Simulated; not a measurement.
System: HfSeS, space group P3m1 (No. 156).

The given structure:
```
CELL_PARAMETERS angstrom
3.70204 0.00000 0.00000
-1.85102 3.20606 0.00000
0.00000 0.00000 6.28316
ATOMIC_POSITIONS crystal
Hf 0.00000 0.00000 0.98812
Se 0.33333 0.66667 0.24248
S 0.66667 0.33333 0.76939
```

Calculation: all-electron LAPW DFT, no spin polarisation; energies at scaled volumes of the given cell, shape and fractions fixed, counted from the fit's minimum, third-order Birch-Murnaghan fit. Level: LDA.

k mesh 8×8×5; occupations Fermi–Dirac; smearing width 0.05 eV; potentials all electron LAPW, scalar relativistic; program settings basis error eV/atom 0.002.

Describe the result: the energy and pressure against volume. The volume takes the values 23.37, 23.86, 24.36, 24.86, 25.36, 25.85, 26.35 Å³/atom.

A third-order Birch–Murnaghan fit gives V0 = 23.81 Å³/atom, B0 = 93.6 GPa and B′ = 4.1. The energy is 2.49 meV/atom at volume 23.37 Å³/atom and 66.54 meV/atom at 26.35 Å³/atom; the lowest computed point is at volume 23.86 Å³/atom (0.04 meV/atom). The pressure falls from 1.83 GPa at volume 23.37 Å³/atom to −7.70 GPa at 26.35 Å³/atom, and changes sign near 23.81 Å³/atom.

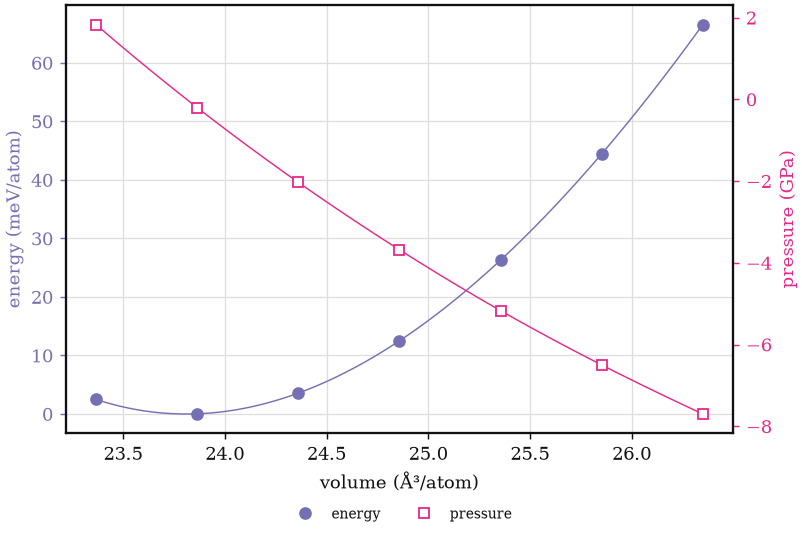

Limits of the calculation: the atomic fractions, and in a volume scan the shape, are frozen while scaling, which makes layered, chain and framework solids too stiff.

Run time: the LDA equation of state behind this (3 atoms in its input) took 4.1 min on 2 threads of Arm Neoverse V1. The host was shared, so the time is rough. The program was a development build.
